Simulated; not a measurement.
Single-point calculation of SnO₂ (part 1 of 2)

The run: single-point calculation of SnO₂ (slab, 36 atoms in the cell). Method and program: DFT PBEsol, scalar-relativistic, plane waves, PAW, no spin polarisation.

The structure derives from an entry of the Crystallography Open Database. It belongs to a series of runs on one base structure; here: repeats removed: -2. Figures and captions count atoms from 1; the log counts them from 0 in places.

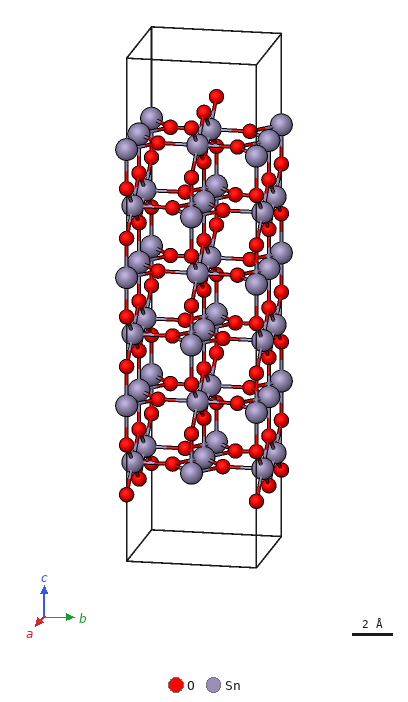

**Figure 1.** The input geometry (ball-and-stick view of the 2 × 1 repeat of the cell, with the vacuum cut short, seen slightly off an axis). An atom can appear more than once, as a periodic image. Near neighbours in the periodic cell (some may lie outside the picture): O has 2 Sn at 2.07 Å; Sn has 5 O at 2.07 Å; Sn has 6 O at 2.07 Å; O has 3 Sn at 2.07 Å.

Key numbers:

| quantity | value |
| --- | --- |
| outcome | converged |
| electrons treated | 312 |
| free energy | −84854.2708 eV |
| vacuum level above the Fermi level, top face | 6.73 eV |
| vacuum level above the Fermi level, bottom face | 6.74 eV |
| Fermi energy | 3.061 eV |
| gap on the k-point mesh | 0.35 eV |
| vacuum level above the Fermi level (upper face) | 6.73 eV |
| largest force (length of the vector) | 2.436 eV/Å |
| hardware | 2 threads of Intel Xeon (Granite Rapids), 32 GiB of memory available, shared host |
| wall time | 1.7 min (CPU time 3.3 min) |
| peak memory | 2.6 GiB |

Warnings of the run: the exchange-correlation potential is rough where the density is thin.

Input file:
```yaml
crystal:
  lattice:
    - [3.2120684193, 0.0, 0.0]
    - [0.0, 6.7443405708, 0.0]
    - [0.0, 0.0, 34.4739258834]
  atoms:
    - { symbol: O, position: [0.0, 0.0, 0.2175557268] }
    - { symbol: Sn, position: [0.0, 0.5, 0.2554550143] }
    - { symbol: Sn, position: [0.5, 0.0, 0.2554550143] }
    - { symbol: O, position: [0.5, 0.3062765048, 0.2554550143] }
    - { symbol: O, position: [0.5, 0.6937234952, 0.2554550143] }
    - { symbol: O, position: [0.0, 0.0, 0.2933543018] }
    - { symbol: O, position: [0.0, 0.5, 0.3153737211] }
    - { symbol: Sn, position: [0.0, 0.0, 0.3532730086] }
    - { symbol: Sn, position: [0.5, 0.5, 0.3532730086] }
    - { symbol: O, position: [0.5, 0.8062765048, 0.3532730086] }
    - { symbol: O, position: [0.5, 0.1937234952, 0.3532730086] }
    - { symbol: O, position: [0.0, 0.5, 0.3911722961] }
    - { symbol: O, position: [0.0, 0.0, 0.4131917154] }
    - { symbol: Sn, position: [0.0, 0.5, 0.4510910029] }
    - { symbol: Sn, position: [0.5, 0.0, 0.4510910029] }
    - { symbol: O, position: [0.5, 0.3062765048, 0.4510910029] }
    - { symbol: O, position: [0.5, 0.6937234952, 0.4510910029] }
    - { symbol: O, position: [0.0, 0.0, 0.4889902903] }
    - { symbol: O, position: [0.0, 0.5, 0.5110097097] }
    - { symbol: Sn, position: [0.0, 0.0, 0.5489089971] }
    - { symbol: Sn, position: [0.5, 0.5, 0.5489089971] }
    - { symbol: O, position: [0.5, 0.8062765048, 0.5489089971] }
    - { symbol: O, position: [0.5, 0.1937234952, 0.5489089971] }
    - { symbol: O, position: [0.0, 0.5, 0.5868082846] }
    - { symbol: O, position: [0.0, 0.0, 0.6088277039] }
    - { symbol: Sn, position: [0.0, 0.5, 0.6467269914] }
    - { symbol: Sn, position: [0.5, 0.0, 0.6467269914] }
    - { symbol: O, position: [0.5, 0.3062765048, 0.6467269914] }
    - { symbol: O, position: [0.5, 0.6937234952, 0.6467269914] }
    - { symbol: O, position: [0.0, 0.0, 0.6846262789] }
    - { symbol: O, position: [0.0, 0.5, 0.7066456982] }
    - { symbol: Sn, position: [0.0, 0.0, 0.7445449857] }
    - { symbol: Sn, position: [0.5, 0.5, 0.7445449857] }
    - { symbol: O, position: [0.5, 0.8062765048, 0.7445449857] }
    - { symbol: O, position: [0.5, 0.1937234952, 0.7445449857] }
    - { symbol: O, position: [0.0, 0.5, 0.7824442732] }
basis:
  ecutwfc: 420
kpoints:
  mp_grid: { grid: [8, 4, 1] }
hamiltonian:
  xc: pbesol
scf:
  occupations: { method: gaussian, width: 0.05 }
output:
  forces: true
  stress: true
  eigenvalues: true
  write_density: true
  write_potential: true
  elf: true
  volumetric_format: npy
efield:
  axis: 3
  dipole_correction: true
  ramp_width: 0.04
```

Launched with:
```bash
dft run input.yaml --threads 2 --pin off --max-ram 5120MiB --backend cpu --events-out ev --progress --plain --runs-dir out
```

The program's output:
```
Engine: dft, x86_64-unknown-linux-gnu
Pseudopotentials: kind: paw
Pseudopotential: O, paw, valence charge 6, recommended cutoff 420 eV (normal), O.paw
Pseudopotential: Sn, paw, valence charge 14, recommended cutoff 420 eV (normal), Sn.paw
Functional definition: PBEsol
  exchange = pbesol_x
  correlation = pbesol_c
Crystal: 36 atoms, lattice volume = 746.818 Å³
Basis set: ecut = 420 eV, 14699 PW (Γ), exchange–correlation on 48×96×480 points (8 copies of the dense FFT grid, shifted against one another)
Bands: 192, of which v1, the nominal top of the filled ones, is band 156 counted from 1 (155 counted from 0)
Symmetry: 4 space group operations
k-points: 15 of 32
Non-local potential: O, projectors of the file, l = 0: 2, l = 1: 2, l = 2: 1
Non-local potential: Sn, projectors of the file, l = 0: 2, l = 1: 2, l = 2: 2, l = 3: 2
PAW form: soft (Blöchl's): semilocal exchange-correlation on the pseudo side does not see the compensation charge
PAW frozen core: O, regenerated for the run's functional, and the local potential with it (the file was generated under x = pbe(κ = 0.804, μ = 0.2195149727645171), c = pbe(β = 0.06672455060314922))
PAW frozen core: Sn, regenerated for the run's functional, and the local potential with it (the file was generated under x = pbe(κ = 0.804, μ = 0.2195149727645171), c = pbe(β = 0.06672455060314922))
PAW one-centre angular grid: O, 110 points (default); XC on 64 Gauss nodes
PAW one-centre angular grid: Sn, 590 points (default); XC on 64 Gauss nodes
Initial density: superposition of atomic densities (neutral atoms: chi_scale 0, normalization atom), corrected by the library's trained network
Initial wavefunctions: pseudopotential atomic-orbital guess
Functional: x = pbesol(κ = 0.804, μ = 0.12345679012345678), c = pbesol(β = 0.046)
SCF iter   1: F=—  HF=-84854.517627 eV  |F-HF|=—  |Δ(HF+E_count)|=         —  Δρ=1.24e-2  dr2=9.64e-1  ethr=1.77e-3  p=0.000 e·Å  D=2.84e-13 V/Å  ΔV_dip=-0.00 eV  dr2_dipole=7.16e-8  V_vac-E_F(+/−)=6.58/6.58 eV  ⟨swp⟩=6.9  Hψ=12258  notcnv=0  defer=264
efield: sawtooth ramp at fractional position 0.9800 (placed from the atoms, in the widest stretch of the axis that holds none; the zero of the levels goes with the place), width 0.0400; the density the first Hamiltonian is built on has a dipole p = 0.000 e·Å; the dipole correction subtracts the counter field D = 2.84e-13 V/Å, which shifts the + side's vacuum level by -0.00 eV against the − side's; the planar-averaged density in the ramp window peaks in size at 1.1e-6 e/Å³
preconditioner: auto → Resta (q_TF=auto, 2.359 Å⁻¹)  ε∞=2.6  [insulator: Δε(μ)=0.394 eV  Ē_g=18.808 eV  σ=0.050 eV  W_gap=1.00  n_scr=174 (ndim 8)  ℏωp=24.0 eV  f_vac=0.401  D(μ)=0.00/eV (n_scr^D=0)  ε∞_Penn≈2.6  vacuum switching on, ρ_ref=2.6e-2 e/Å³]
SCF iter   2: F=—  HF=-84854.286450 eV  |F-HF|=—  |Δ(HF+E_count)|=   2.31e-1  Δρ=3.77e-3  dr2=8.19e-2  ethr=3.09e-4  p=-0.000 e·Å  D=-3.79e-5 V/Å  ΔV_dip=0.00 eV  dr2_dipole=1.02e-7  V_vac-E_F(+/−)=6.75/6.75 eV  ⟨swp⟩=2.3  Hψ=4614  notcnv=0  defer=465
SCF iter   3: F=—  HF=-84854.273213 eV  |F-HF|=—  |Δ(HF+E_count)|=   1.32e-2  Δρ=1.63e-3  dr2=2.35e-2  ethr=2.63e-5  p=-0.000 e·Å  D=-9.78e-7 V/Å  ΔV_dip=0.00 eV  dr2_dipole=3.20e-9  V_vac-E_F(+/−)=6.76/6.76 eV  ⟨swp⟩=2.5  Hψ=3952  notcnv=0  defer=465
SCF iter   4: F=—  HF=-84854.270830 eV  |F-HF|=—  |Δ(HF+E_count)|=   2.38e-3  Δρ=8.32e-4  dr2=4.63e-3  ethr=7.53e-6  p=-0.000 e·Å  D=-5.80e-6 V/Å  ΔV_dip=0.00 eV  dr2_dipole=3.85e-9  V_vac-E_F(+/−)=6.74/6.74 eV  ⟨swp⟩=2.0  Hψ=4430  notcnv=0  defer=464
SCF iter   5: F=—  HF=-84854.270815 eV  |F-HF|=—  |Δ(HF+E_count)|=   1.50e-5  Δρ=3.79e-4  dr2=8.99e-4  ethr=1.48e-6  p=-0.000 e·Å  D=-3.25e-7 V/Å  ΔV_dip=0.00 eV  dr2_dipole=8.71e-12  V_vac-E_F(+/−)=6.74/6.74 eV  ⟨swp⟩=2.0  Hψ=3526  notcnv=0  defer=464
SCF iter   6: F=—  HF=-84854.270940 eV  |F-HF|=—  |Δ(HF+E_count)|=   1.25e-4  Δρ=1.53e-4  dr2=1.65e-4  ethr=2.88e-7  p=-0.000 e·Å  D=-5.68e-6 V/Å  ΔV_dip=0.00 eV  dr2_dipole=5.90e-9  V_vac-E_F(+/−)=6.74/6.74 eV  ⟨swp⟩=2.3  Hψ=4057  notcnv=0  defer=464
SCF iter   7: F=—  HF=-84854.270961 eV  |F-HF|=—  |Δ(HF+E_count)|=   2.12e-5  Δρ=2.75e-5  dr2=5.23e-6  ethr=5.30e-8  p=0.000 e·Å  D=3.59e-6 V/Å  ΔV_dip=-0.00 eV  dr2_dipole=2.54e-9  V_vac-E_F(+/−)=6.74/6.74 eV  ⟨swp⟩=2.1  Hψ=3883  notcnv=0  defer=464
SCF iter   8: F=—  HF=-84854.270762 eV  |F-HF|=—  |Δ(HF+E_count)|=   1.99e-4  Δρ=1.75e-5  dr2=2.01e-6  ethr=1.68e-9  p=-0.000 e·Å  D=-1.34e-5 V/Å  ΔV_dip=0.00 eV  dr2_dipole=3.23e-8  V_vac-E_F(+/−)=6.74/6.74 eV  ⟨swp⟩=3.0  Hψ=5542  notcnv=0  defer=464
SCF iter   9: F=—  HF=-84854.270762 eV  |F-HF|=—  |Δ(HF+E_count)|=   6.34e-8  Δρ=7.03e-6  dr2=3.89e-7  ethr=6.44e-10  p=0.000 e·Å  D=1.05e-5 V/Å  ΔV_dip=-0.00 eV  dr2_dipole=2.06e-8  V_vac-E_F(+/−)=6.74/6.74 eV  ⟨swp⟩=2.1  Hψ=3752  notcnv=0  defer=464
SCF iter  10: F=-84854.270762 eV  HF=-84854.270762 eV  |F-HF|=5.09e-8  |Δ(HF+E_count)|=   3.97e-8  Δρ=3.05e-6  dr2=7.08e-8  ethr=3.21e-11  p=-0.000 e·Å  D=-4.87e-6 V/Å  ΔV_dip=0.00 eV  dr2_dipole=3.97e-9  V_vac-E_F(+/−)=6.74/6.74 eV  ⟨swp⟩=26.4  Hψ=31053  notcnv=0
SCF 1 converged in 10 iterations: F = -84854.270762 eV  dr2 = 7.08e-8
  greatest PAW one-centre occupation: 0.996 electrons in one spin orbital (limit 2), on the Sn atom at site 25 (counted from 0), in its partial waves of l = 2
```

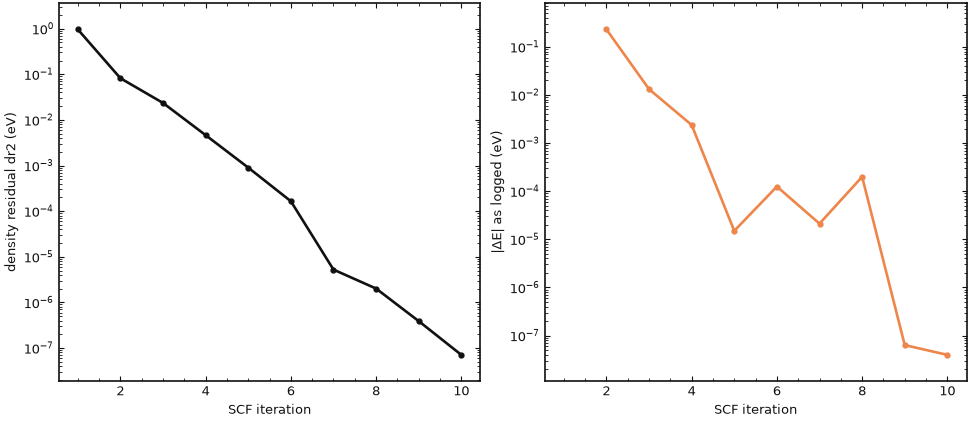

**Figure 2.** Convergence of the self-consistent field: density residual dr2 and size of the energy change against the SCF iteration. The residual falls at every step.

```
WARN: The output density's exchange-correlation potential varies sharply where the density is thin. Do not read a vacuum level from v_tot or v_xc, or from such a field of the output density. On a cell that repeats whose density bears no net charge and no dipole along the vacuum's axis use v_es (v_loc + v_h of the components); under efield.dipole_correction with no amplitude use v_es + v_field, which holds any external_charges[].barrier, or the levels of the report's work_function block, which leave it out; under a non-zero efield.amplitude the vacuum is tilted and has no level; on a cell that repeats and bears such a dipole with no correction it is tilted too, and efield.dipole_correction with no amplitude gives each side of its ramp a level where efield: is served; in a cell that repeats whose density bears a net charge (total_charge, or a fill off its count) it is curved and has none; of a slab under crystal.periodic whose density bears no net charge use v_es, which has a level on each side, short of where the two are joined; of another it falls or rises all the way out and has none; of a slab beside external_charges read slab_vacuum_level instead, which it has where they leave it neutral. The grid or the basis barely resolves most such structure, and the values can differ between equally converged runs; as a rule a tighter scf.convergence.dr2_threshold does not remove it. Where the density itself ripples (under the LDA too) a higher basis.ecutwfc lessens it. The files hold the spikes' plane waves up to the density's cutoff. Files: v_tot_of_output_density and the like, and their columns of v_z.tsv (output.write_potential); v_xc_of_output_density and the like, and their columns of v_comp_z.tsv (output.write_potential_components). Measured: with its Gaussian average of σ = 0.25 Å subtracted twice, the exchange-correlation potential is over 0.1 eV at 1936 of the grid points where the equally averaged density (valence and model cores) is under 1e-3 e/Å³, and 0.273 eV at the most among them, at an averaged density of 7.2e-8 e/Å³. The input density's (outcome.potential() and, of a run that writes arrays, v_tot and v_xc) is over 0.1 eV, so measured, at 169 points of its own thin density, 0.215 eV at the most. See output.write_potential in the manual, Limitations
SCF converged after 10 iterations
Free energy (F): -84854.270762 eV
Harris-Foulkes:  -84854.270762 eV  (|F-HF|=5.09e-8)
Internal energy: -84854.270762 eV  (E = F + TS)
E sigma→0 (E₀):  -84854.270762 eV
Entropy (-TS):   -0.000000 eV (-0.000 meV/atom)
Fermi energy:    3.060602 eV
Dipole field:    D = 0.000039 V/Å  (p = 0.000161 e·Å, saw-weighted, corrected)
Work function:   Φ+ = 6.7348 eV   Φ− = 6.7361 eV
Levels:          The Fermi level and band energies are counted from a zero that moves with the ramp; work functions are not
--- Per-component energies (eV) ---
  E_band       = -2930.318175
  E_kinetic    = 6466.641170
  E_local      = -423127.630054  (includes V_loc(G=0)·N_el)
  E_nonlocal   = 831.996735
  E_hartree    = 210791.286365
  E_xc         = -6260.430167
  E_vxc        = -3367.120206  (∫ρ·V_xc dr)
  E_paw        = -52570.107437  (= ΣΔE_a)
  E_vpaw       = -5316.816047  (= ΣTr[D̂ρ^β])
  E_aug_tail   = 0.059254  (compensation charges beyond the density's cutoff)
  E_efield     = 0.000000  (sawtooth field / dipole correction)
  E_vefield    = 0.000000  (∫n·V_field dr)
  E_ewald      = 179009.648384
  E_core_change = 4.264987  (= ΣΔE_core)
  E_smearing   = -0.000000  (= −TS)
  E_closure    = -0.000000  (closes the sum)
  Σ components = -84854.270762   (vs F -84854.270762, Δ=0.00e0)
--- Forces (eV/Å), atoms counted from 1 ---
  atom   1  O      0.00000000     0.00000000     1.10271314
  atom   2  Sn     0.00000000     0.00000000     1.91786283
  atom   3  Sn     0.00000000     0.00000000    -2.43644929
  atom   4  O      0.00000000     1.45871495    -0.65667323
  atom   5  O      0.00000000    -1.45871495    -0.65667323
  atom   6  O      0.00000000     0.00000000     1.06576308
  atom   7  O      0.00000000     0.00000000    -0.46506648
  atom   8  Sn     0.00000000     0.00000000    -0.16650751
  atom   9  Sn     0.00000000     0.00000000     0.32568824
  atom  10  O      0.00000000    -0.18594541     0.01176370
  atom  11  O      0.00000000     0.18594541     0.01176370
  atom  12  O      0.00000000     0.00000000    -0.07134147
  atom  13  O      0.00000000     0.00000000     0.00702481
  atom  14  Sn     0.00000000     0.00000000     0.02297732
  atom  15  Sn     0.00000000     0.00000000    -0.00880710
  atom  16  O      0.00000000     0.00808938    -0.00435771
  atom  17  O      0.00000000    -0.00808938    -0.00435771
  atom  18  O      0.00000000     0.00000000     0.00360187
  atom  19  O      0.00000000     0.00000000    -0.00360972
  atom  20  Sn     0.00000000     0.00000000    -0.02296387
  atom  21  Sn     0.00000000     0.00000000     0.00881679
  atom  22  O      0.00000000     0.00808908     0.00435467
  atom  23  O      0.00000000    -0.00808908     0.00435467
  atom  24  O      0.00000000     0.00000000    -0.00703286
  atom  25  O      0.00000000     0.00000000     0.07132576
  atom  26  Sn     0.00000000     0.00000000     0.16656919
  atom  27  Sn     0.00000000     0.00000000    -0.32565792
  atom  28  O      0.00000000    -0.18595063    -0.01177451
  atom  29  O      0.00000000     0.18595063    -0.01177451
  atom  30  O      0.00000000     0.00000000     0.46501998
  atom  31  O      0.00000000     0.00000000    -1.06593103
  atom  32  Sn     0.00000000     0.00000000    -1.91777474
  atom  33  Sn     0.00000000     0.00000000     2.43647397
  atom  34  O      0.00000000     1.45877222     0.65664689
  atom  35  O      0.00000000    -1.45877222     0.65664689
  atom  36  O      0.00000000     0.00000000    -1.10252938
  max |Σ_I F_I| component: 8.52e-5 eV/Å
--- Stress (GPa, compression-positive) ---
       -1.465222       0.000000       0.000000
        0.000000       1.169075       0.000000
        0.000000       0.000000      -0.263583
  P = ⅓ Tr σ = -0.1866 GPa (-1.866 kbar)
--- Band table (eV; the first three rows and the last of 15) ---
```
